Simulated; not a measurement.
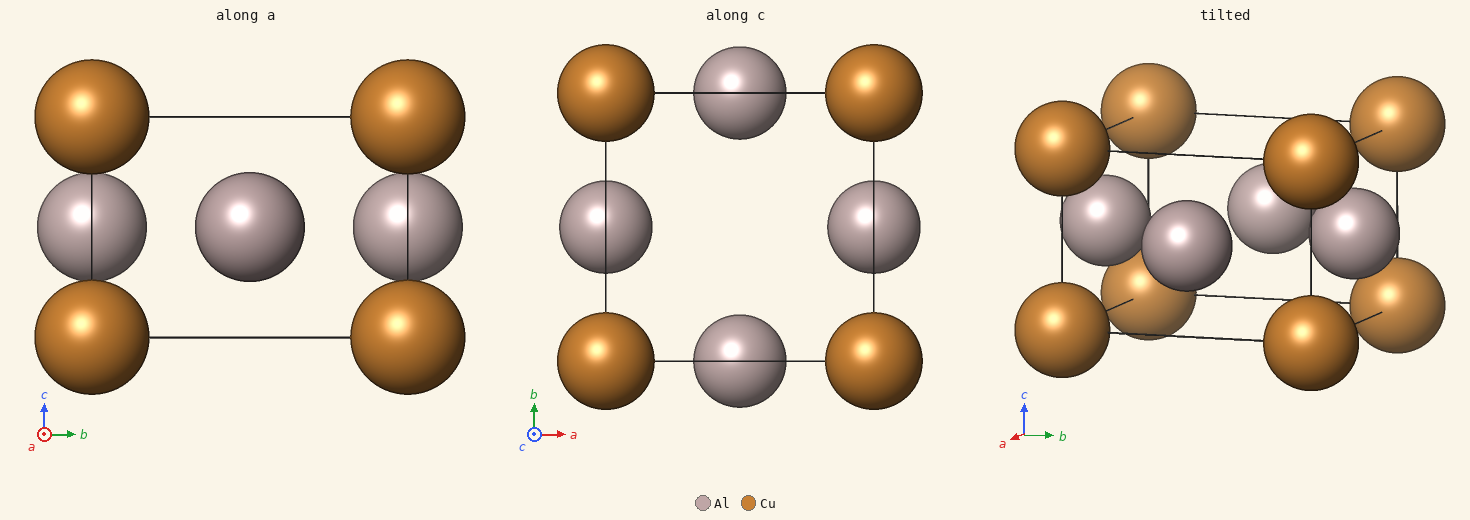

Crystal structure, spheres-only style, seen along the a axis, along the c axis and slightly off an axis. Lines trace the edges of the conventional unit cell.

Explain the picture.

Chemical formula Al2Cu. The lattice is primitive tetragonal and the space group P4/mmm (No. 123). Cell content: 2 Al, 1 Cu, that is 1 formula unit.

The initial geometry was a structure listed in the Materials Project. Earlier steps of the study, as a rule a relaxation of our own, may have changed the cell and positions, so they can lie some per cent off the listed ones. It was the input of a calculation with the program.

Cost: the r2SCAN single point behind this needed 2.7 min of wall time on 2 threads of Intel Xeon at 2.5 GHz (Skylake/Cascade Lake). Shared host; development build.
